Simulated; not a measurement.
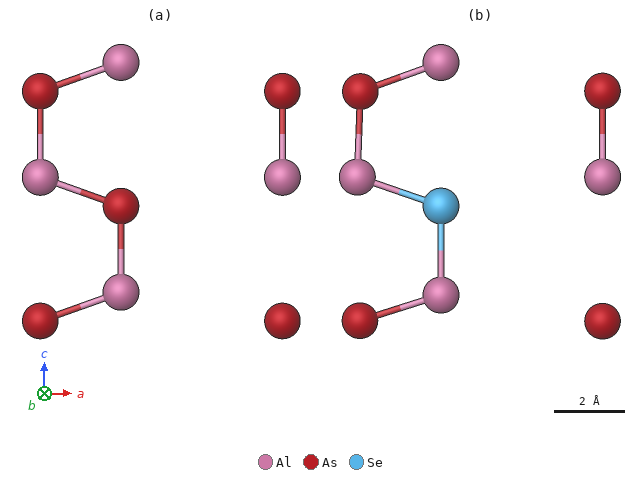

Left: perfect AlAs. Right: the same region with one point defect, after relaxing the atoms in a supercell of 36 sites. The picture is a ball-and-stick view of the atoms within 6.0 Å of one point, in a slice 3.4 Å thick across the line of sight, seen along the b axis.

Theory: DFT PBE, scalar-relativistic, plane waves, PAW. Settings: plane-wave cutoff 420 eV; k-point mesh 2 × 2 × 2; occupations gaussian; smearing width 0.01 eV; mesh shifted by (0.5, 0.5, 0.5); collinear spin. The cell is small and the k-mesh coarse, so the numbers are rough. The axes drawn are those of the host's conventional cell.

**What kind of defect was made?**

An arsenic atom is replaced by selenium.

The charge state of the cell is 0.

**How does the lattice respond?**

In the host the As atom has 4 Al at 2.48 to 2.49 Å; the Se atom ends with 4 Al at 2.56 to 2.57 Å. Of the host's atoms, an aluminium atom moves furthest from its site, by 0.09 Å.

Wall-clock times with 36 atoms in the input, where recorded: PBE single point, 5.8 s on 4 threads of Intel Xeon 6975P-C (Granite Rapids); PBE relaxation, 86 s on 4 threads of AMD EPYC 9R45 (Zen 5). This isn't a like-for-like benchmark. The machines were shared, so the times are rough. The program was a development build.
